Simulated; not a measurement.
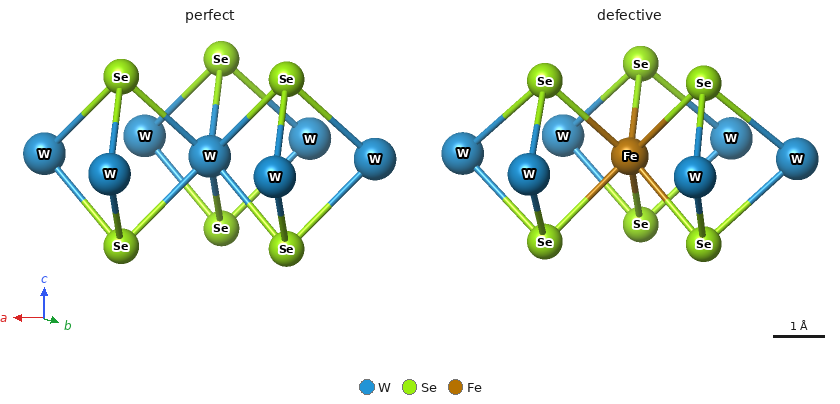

Left: perfect WSe₂. Right: the same region with one point defect, after relaxing the atoms in a supercell of 42 sites. Style: ball-and-stick. Shown: the atoms within 3.8 Å of one point, from a free direction.

Theory: DFT PBE+D3(BJ), scalar-relativistic, plane waves, PAW. (plane-wave cutoff 420 eV; k-point mesh 2 × 2 × 2; occupations gaussian; smearing width 0.01 eV; collinear spin) The cell is small and the k-mesh coarse, so the numbers are rough. A uniform background neutralises the charged cell. The axes drawn are those of the host's conventional cell.

> Which defect is it?

A tungsten atom is replaced by iron.

The charge state of the cell is +1.

> What does the relaxation do around it?

In the host the W atom has 6 Se at 2.53 Å; the Fe atom ends with 6 Se at 2.42 Å. Of the host's atoms, a selenium atom moves furthest from its site, by 0.11 Å.

Wall-clock times with 42 atoms in the input, where recorded: PBE+D3(BJ) single point, 11 s; PBE+D3(BJ) relaxation, 4.6 min. They ran on 4 threads of Intel Xeon 6975P-C (Granite Rapids). The times give a sense of scale, and aren't a controlled comparison. The machines were shared, and the program was a development build.
